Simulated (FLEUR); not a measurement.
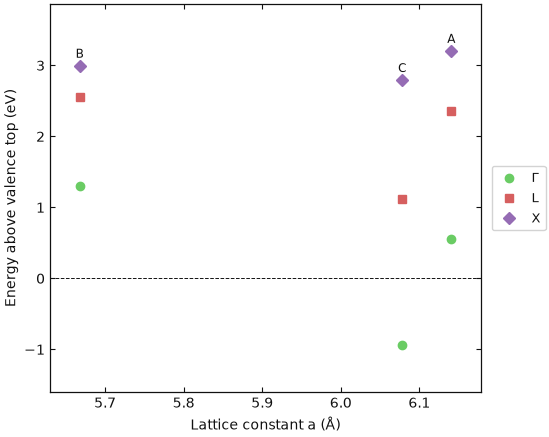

Lowest conduction level at each named k point, counted from the valence-band top at Γ, for three zincblende crystals against the lattice constant, each in its database cell. A negative value at Γ means that the s-like level, then filled, lies under the p-like triplet: the bands are inverted and there is no gap. All by FLEUR with PBE, without spin-orbit coupling, no moments; potentials: all-electron.

**Which letter is which compound? They are HgSe, ZnSe and CdSe.**

A is CdSe; B is ZnSe; C is HgSe.

**How does the value at Γ change from Zn to Hg?**

ZnSe 1.29, CdSe 0.55 and HgSe −0.94 eV: it falls at each step to the heavier element.

```csv
compound,a (Å),k mesh,Γ (eV),L (eV),X (eV)
ZnSe,5.668,8×8×8,1.29,2.55,2.99
HgSe,6.078,8×8×8,−0.94,1.11,2.79
CdSe,6.141,8×8×8,0.55,2.36,3.20
```

Spin-orbit coupling is left out, which matters for Hg and Se. LDA, GGA and most meta-GGA functionals understate gaps. The usual form of CdSe is wurtzite, though both occur. The cells aren't all at rest for this functional, so they lie at different pressures.

Cost: 3 timed runs behind this (PBE single point; inputs of 2 atoms) took 74 s to 4.6 min of wall time each, on one thread of Arm Neoverse V1. Launch command: `inpgen -f crystal.txt -profile fastHighL; fleur_MPI`. The hosts were shared with other jobs.
